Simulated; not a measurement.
Al14GaP16 (cell with a defect)

The calculation's input:

```
crystal:
  lattice:
    - [-5.4711284545, 5.4711284545, -5.4711284545]
    - [5.4711284545, -5.4711284545, -5.4711284545]
    - [-5.4711284545, -5.4711284545, 5.4711284545]
  atoms:
    - { symbol: Ga, position: [0.25, 0.25, 0.5] }
    - { symbol: Al, position: [0.0, 0.25, 0.75] }
    - { symbol: Al, position: [0.75, 0.0, 0.25] }
    - { symbol: Al, position: [0.75, 0.25, 0.0] }
    - { symbol: Al, position: [0.5, 0.0, 0.5] }
    - { symbol: Al, position: [0.25, 0.0, 0.75] }
    - { symbol: Al, position: [0.0, 0.75, 0.25] }
    - { symbol: Al, position: [1.0, 1.0, 1.0] }
    - { symbol: Al, position: [0.75, 0.75, 0.5] }
    - { symbol: Al, position: [0.5, 0.75, 0.75] }
    - { symbol: Al, position: [0.25, 0.5, 0.25] }
    - { symbol: Al, position: [0.25, 0.75, 0.0] }
    - { symbol: Al, position: [0.0, 0.5, 0.5] }
    - { symbol: Al, position: [0.75, 0.5, 0.75] }
    - { symbol: Al, position: [0.5, 0.5, 0.0] }
    - { symbol: P, position: [0.5, 0.0, 0.25] }
    - { symbol: P, position: [0.25, 0.0, 0.5], spin: 0.15 }
    - { symbol: P, position: [0.0, 0.0, 0.75] }
    - { symbol: P, position: [0.75, 0.75, 0.25] }
    - { symbol: P, position: [0.75, 0.0, 0.0] }
    - { symbol: P, position: [0.5, 0.75, 0.5] }
    - { symbol: P, position: [0.25, 0.75, 0.75] }
    - { symbol: P, position: [0.0, 0.5, 0.25] }
    - { symbol: P, position: [0.0, 0.75, 0.0] }
    - { symbol: P, position: [0.75, 0.5, 0.5] }
    - { symbol: P, position: [0.5, 0.5, 0.75], spin: 0.15 }
    - { symbol: P, position: [0.25, 0.25, 0.25], spin: 0.16 }
    - { symbol: P, position: [0.25, 0.5, 0.0] }
    - { symbol: P, position: [0.0, 0.25, 0.5], spin: 0.15 }
    - { symbol: P, position: [0.75, 0.25, 0.75] }
    - { symbol: P, position: [0.5, 0.25, 0.0] }
basis:
  ecutwfc: 420
  xc_grid: 2
kpoints:
  mp_grid: { grid: [2, 2, 2], shift: [0.5, 0.5, 0.5] }
hamiltonian:
  xc: pbesol
scf:
  occupations: { method: gaussian, width: 0.02 }
output:
  forces: true
  stress: false
  eigenvalues: true
  populations: true
  write_density: true
  write_potential: true
  elf: true
  volumetric_format: npy
magnetization:
  spin_polarized: true
relax:
  adjacent_minimum: "off"
  f_tol: 0.02
  max_steps: 60
```

Launched as:

```sh
dft run input.yaml --threads 4 --pin off --max-ram 10240MiB --backend cpu --events-out ev --progress --plain --runs-dir out
```

The fields are those of the run's last geometry, not of the input's.

Spin-polarised.

These are results of DFT PBEsol, scalar-relativistic, plane waves, PAW, not measurements.

Predict the valence pseudo-density and electron localisation function between the atoms.

Answer. Ga–P (2.35 Å): the density is about 0.52 e/Å³ at the midpoint; the ELF peaks at about 0.90 in the valence shell of P, 0.7 Å from its nucleus, and is about 0.75 at the midpoint.
Al–P (2.37 Å): ρ at the midpoint is about 0.51 e/Å³; the ELF peaks at about 0.95 between the atoms.

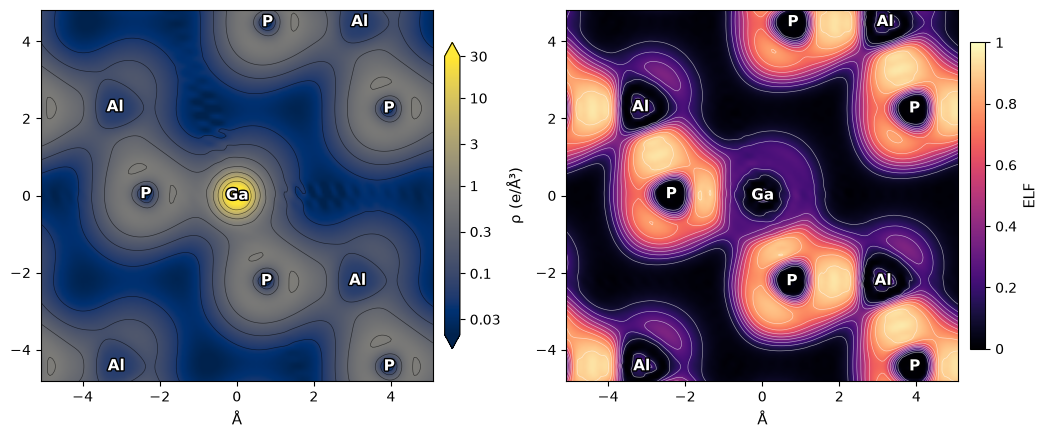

Computed valence pseudo-density and electron localisation function on the (100) plane of the calculation cell, in this order. 

The density is the valence pseudo-density of a PAW calculation; it isn't the true density close to the nuclei.

Cost: a run of the PBEsol relaxation behind this (31 atoms in its input) needed 60 s of wall time on 4 threads of Intel Xeon Platinum 8259CL (Skylake/Cascade Lake), with a peak memory of 1.7 GiB. The host was shared, and the program was a development build.
